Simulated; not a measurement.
## Electronic structure of CaMn$_{2}$Ge$_{2}$ in real space

```
Ca Mn Ge
1.0
     4.17000    0.00000    0.00000
     0.00000    4.17000    0.00000
     0.00000    0.00000   10.88000
Ca Mn Ge
2 4 4
Direct
  0.00000 0.00000 0.00000
  0.50000 0.50000 0.50000
  0.00000 0.50000 0.25000
  0.50000 0.00000 0.75000
  0.50000 0.00000 0.25000
  0.00000 0.50000 0.75000
  0.00000 0.00000 0.38100
  0.50000 0.50000 0.88100
  0.00000 0.00000 0.61900
  0.50000 0.50000 0.11900
```

Space group I4/mmm; not relaxed (largest force 0.8 eV/Å); computed pressure about −6 GPa in this cell; the SCF solution may not be the lowest one; the program warned that another magnetic order may lie lower; spin-polarised.

All numbers below come from an electronic-structure code, DFT PBE, scalar-relativistic, plane waves, PAW.

In a PAW calculation such maps are meaningful between the atoms, not at the nuclei.

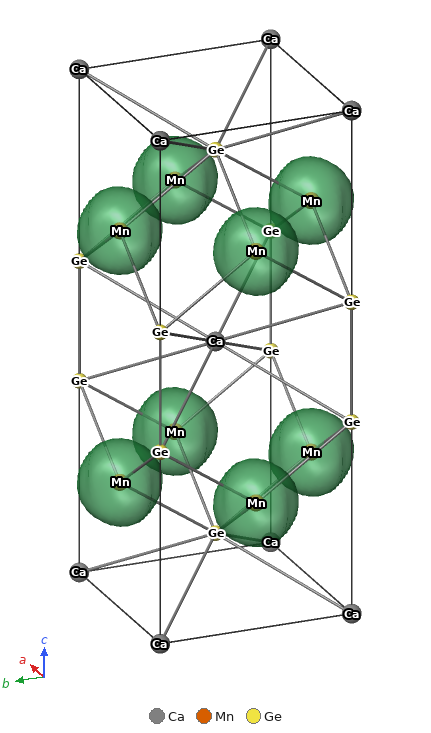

Figure 1. Isosurface of the spin density at +0.2 e/Å³ (green), seen at an oblique angle. Sticks mark near contacts.

Where is the spin, and how is it ordered?

The spin density sits on Mn: +2.6 μB (×4) in one cell of 10 atoms, with smaller moments on Ca (up to −0.05 μB) and Ge (up to −0.10 μB): parallel moments (a ferromagnetic arrangement) in this solution. The cell of the calculation (5 atoms) carries 5.0 μB of net spin moment.

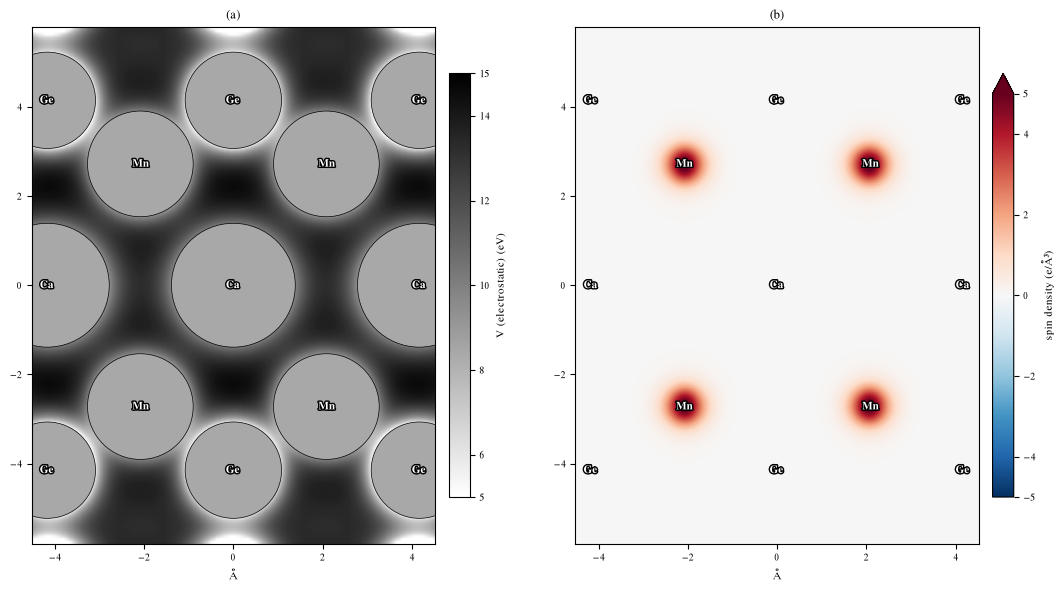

Figure 2. (a) electrostatic potential energy of an electron; (b) spin density on the (100) plane of the conventional cell. Grey discs cover the atomic cores in the potential map.

Interpret the plot.

The section cuts through Ca, Mn and Ge sites.

Outside the cores the potential energy rises away from the atoms and is highest about 1.9 Å from the nearest atoms; its zero is arbitrary.

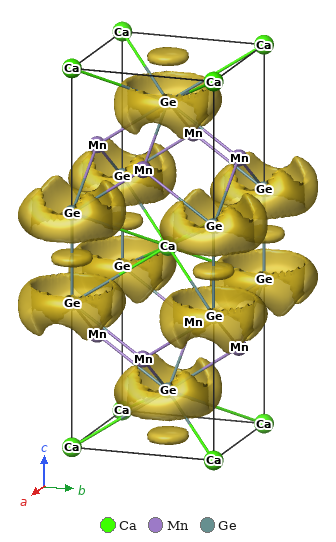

Figure 3. Isosurface of the electron localisation function at 0.55 (yellow), seen slightly off an axis. Core shells and regions of very low density are left out. Sticks mark near contacts.

Identify the bonds, lone pairs and shells in this picture.

At this value the surface marks out two regions between bonded Ge–Ge atoms and four regions wrapped around Ge (the valence shell of each), counted in one cell of 10 atoms. Regions shared between cells count once. Profiles from the grid: Mn–Ge (2.53 Å): the ELF is about 0.40 at the midpoint. Ge–Ge (2.59 Å): the ELF peaks at about 0.60 between the atoms.

Run time: the PBE single point behind this (5 atoms in its input) took 2.3 min of wall time on one thread of Arm Neoverse V2, with a peak memory of 1.1 GiB. The command was `dft run input.yaml --threads 1 --pin off --max-ram 2560MiB --backend cpu --events-out ev --progress --plain --runs-dir out`. The host was shared, so the time is rough. The program was a development build.
